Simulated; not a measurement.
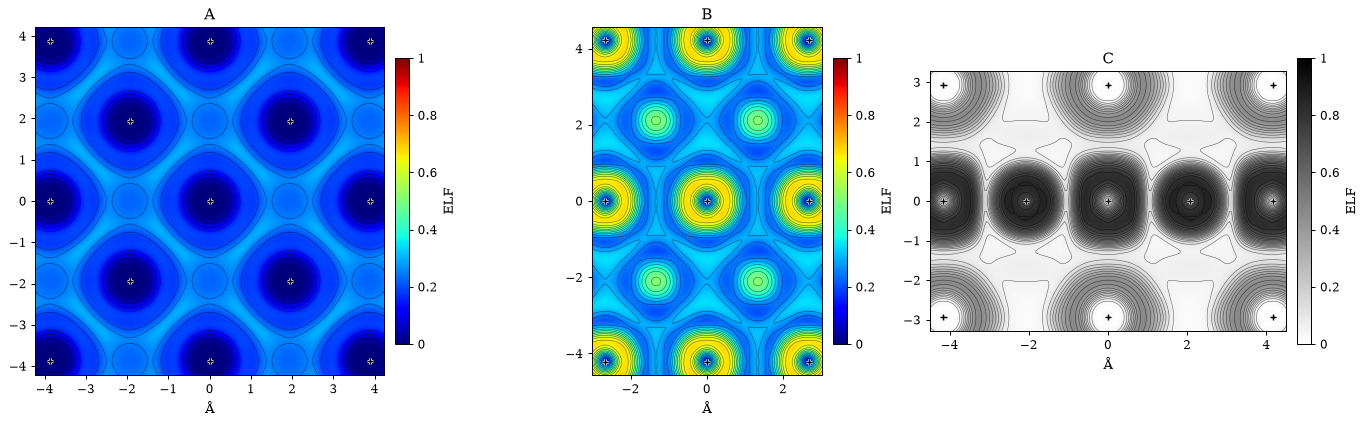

The electron localisation function of 3 systems, each on a plane through atoms (crosses mark nuclei in the plane).

Computed with an electronic-structure code, Kohn-Sham DFT of a periodic cell, PBE0, built-in PAW.

System 1: Zn, the (001) plane of the conventional cell. Space group Fm-3m; a cell that goes back to a database of computed crystals (as listed there, or changed since), not necessarily the ambient phase; computed pressure about 3 GPa in this cell.

```
Zn
1.0
     3.87644    0.00000    0.00000
     0.00000    3.87644    0.00000
     0.00000    0.00000    3.87644
Zn
4
Direct
  0.00000 0.00000 0.00000
  0.50000 0.50000 0.00000
  0.50000 0.00000 0.50000
  0.00000 0.50000 0.50000
```

System 2: Ru, the (100) plane of the conventional cell. Space group P6₃/mmc; computed pressure about 6 GPa in this cell.

```cif
data_structure
_symmetry_space_group_name_H-M 'P 1'
_symmetry_Int_Tables_number 1
_cell_length_a 2.6692
_cell_length_b 2.6692
_cell_length_c 4.2240
_cell_angle_alpha 90.000
_cell_angle_beta 90.000
_cell_angle_gamma 120.000
_cell_volume 26.06
loop_
_atom_site_label
_atom_site_type_symbol
_atom_site_fract_x
_atom_site_fract_y
_atom_site_fract_z
_atom_site_occupancy
Ru1 Ru 0.66667 0.33333 0.75000 1
Ru2 Ru 0.33333 0.66667 0.25000 1
```

System 3: HfPbO₃, the (101) plane of the conventional cell. Space group Pm-3m; a cell that goes back to a database of computed crystals (as listed there, or changed since), not necessarily the ambient phase; computed pressure about −3 GPa in this cell.

```yaml
crystal:
  lattice:
    - [4.15548, 0.00000, 0.00000]
    - [0.00000, 4.15548, 0.00000]
    - [0.00000, 0.00000, 4.15548]
  atoms:
    - { symbol: Pb, position: [0.00000, 0.00000, 0.00000] }
    - { symbol: Hf, position: [0.50000, 0.50000, 0.50000] }
    - { symbol: O, position: [0.50000, 0.50000, 0.00000] }
    - { symbol: O, position: [0.50000, 0.00000, 0.50000] }
    - { symbol: O, position: [0.00000, 0.50000, 0.50000] }
```

**Which map belongs to which system?**

Panel A is system 1, Zn: the plane holds Zn. Zn–Zn (2.74 Å): the ELF is about 0.30 at the midpoint (no shared electron pair shows on this line). Panel B is system 2, Ru: the plane holds Ru. Ru–Ru (2.67 Å): the ELF is about 0.30 at the midpoint. Panel C is system 3, HfPbO₃: the plane holds Pb, Hf and O. Hf–O (2.08 Å): the ELF peaks at about 0.85 in the valence shell of O, 0.6 Å from its nucleus, and drops to about 0.15 between the two atoms (no shared electron pair shows on this line).

Wall times: PBE0 single point (2 runs), 11 to 21 s each on 2 threads, plus one NVIDIA H100 GPU for one of the runs; PBE0 band structure (5 atoms), 54 s on one NVIDIA H100 GPU, with 2 threads. They ran on 2 threads of AMD EPYC 7R13 (Zen 3) or Arm Neoverse V1, plus one NVIDIA H100 GPU for 2 of the runs. The times give a sense of scale, and aren't a controlled comparison. The hosts were shared, so the times are rough. The program was a development build.
